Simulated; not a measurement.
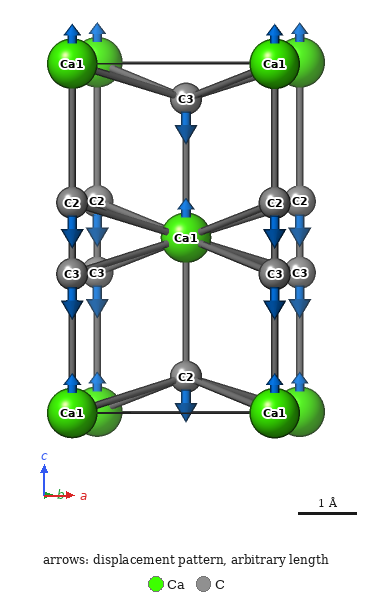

One vibrational mode of solid CaC$_{2}$ relaxed at 12 GPa at the zone centre. Displacements are drawn as blue arrows; their common scale and sign are arbitrary. A ball-and-stick model of the conventional cell (2 times the calculation's cell), seen from a free direction. Lengths and directions refer to the drawn axes.

Method: DFT LDA, scalar-relativistic, plane waves, PAW. (plane-wave cutoff 420 eV; k-point mesh 10 × 10 × 10; occupations fixed; target pressure 12 GPa; no spin polarisation)

Frequencies are those without the non-analytic (LO–TO) term.

Question: Give the symmetry, activity and frequency of this mode.

Answer: This is the A₂u mode at 396 cm⁻¹, optical level 3 of 4, counted from below, infrared-active by symmetry. The C sublattice moves against the Ca sublattice, along c; the kinetic energy is shared as C 63 %, Ca 37 %.

The LDA phonon run behind this took 43 s on one thread (processor not recorded). The program was a development build.
